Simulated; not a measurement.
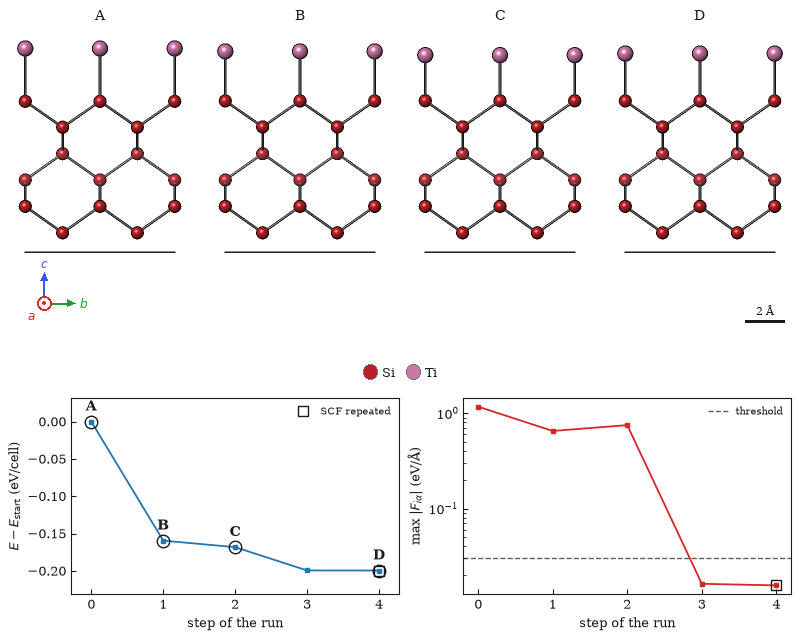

Frames of a constrained relaxation of a slab of composition TiSi₆ (cut from the Fd-3m phase), marked on the history of the run. Style: ball-and-stick. Shown: the 1 × 2 repeat of the cell, outlined in the plane, without the vacuum, along the a axis.

Case: Ti put at a top Si site. The slab is the (1 0 0) face of Si with Ti on it. 3 atoms are held fixed.

Level of theory: DFT PBEsol, scalar-relativistic, plane waves, PAW. Settings: plane-wave cutoff 420 eV; k-point mesh 8 × 8 × 1; occupations gaussian; smearing width 0.05 eV; collinear spin; dipole correction; atoms relaxed in a fixed cell; force threshold 0.03 eV/Å; at most 70 steps.

Describe the path.

Answer. The Ti atom moves most: 0.26 Å along the normal (−c). By element the largest moves are Ti 0.26 Å, Si 0.02 Å. The lattice vectors keep their values. Some distances before and after: Si–Ti 2.720 → 2.438 Å, Si–Si 2.354 → 2.362 Å. Over 3 accepted moves (4 points after the start) the energy falls by 0.200 eV per cell of the calculation. The largest force component left free by the constraints goes from 1.2 to 0.016 eV/Å. 1 step only repeated the SCF at the same geometry. From step 0 to 1: the Ti atom moves most (0.15 Å), energy −0.159 eV per cell of the calculation. From step 1 to 2: the Ti atom moves most (0.19 Å), energy −8.7 meV per cell of the calculation. From step 2 to 4: the Ti atom moves most (0.08 Å), energy −31.3 meV per cell of the calculation.

Limits of the set-up: the periodic images lie only 3.8 Å apart, so the values are limited by the cell's size.

Time and hardware: the PBEsol relaxation behind this (7 atoms in its input) needed 79 s of wall time on 2 threads of Intel Xeon 6975P-C (Granite Rapids), with a peak memory of 0.89 GiB. Launch command: `dft run input.yaml --threads 2 --pin off --max-ram 5120MiB --backend cpu --events-out ev --progress --plain --runs-dir out`. The host was shared, so the time is rough. The program was a development build.
